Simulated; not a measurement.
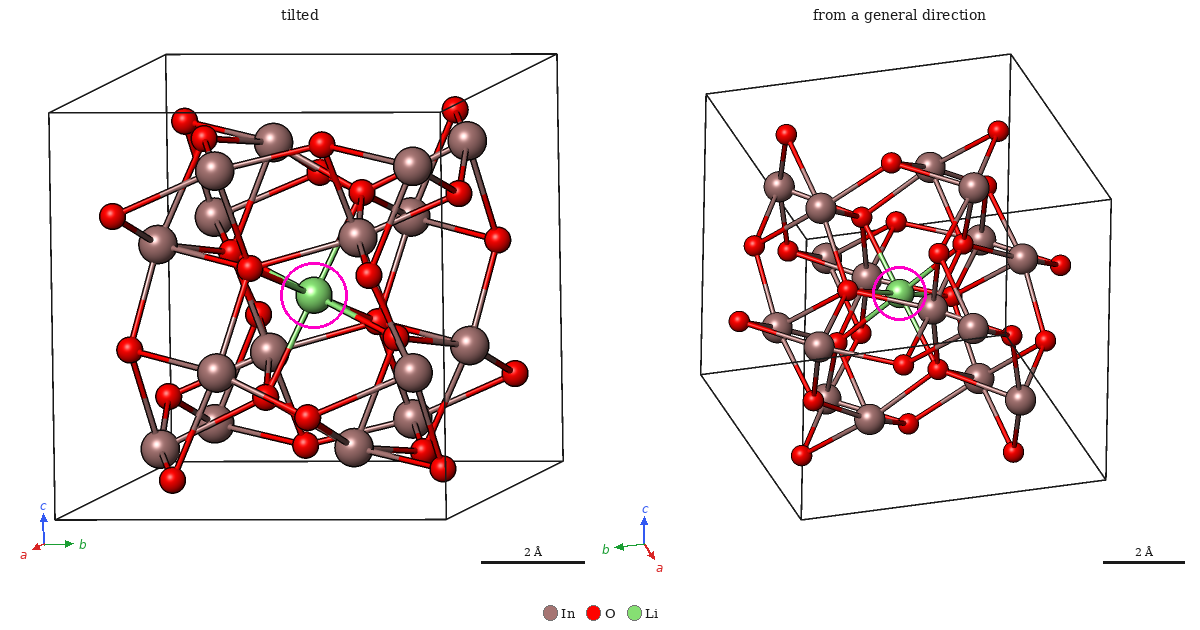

We look at a ball-and-stick model of the crystal slightly off an axis and from a general direction. The lines enclose the supercell; boundary atoms appear with their images. The host is In2O3, in a cell of 40 sites, and the cell carries a charge of +1. A ring marks the defect's site.

Find the defect and describe its site.

An interstitial lithium atom. It is bonded to six O in an octahedral arrangement at about 2.2 Å. Not all metal-metal contacts are counted.

The atoms were relaxed in the host's cell with DFT PBE, scalar-relativistic, plane waves, PAW.

Timing: the PBE relaxation behind this (41 atoms in its input) took 62 s (wall time) on 8 threads of Arm Neoverse V1, with a peak memory of 2.4 GiB. The machine was shared with other jobs. The program was a development build.
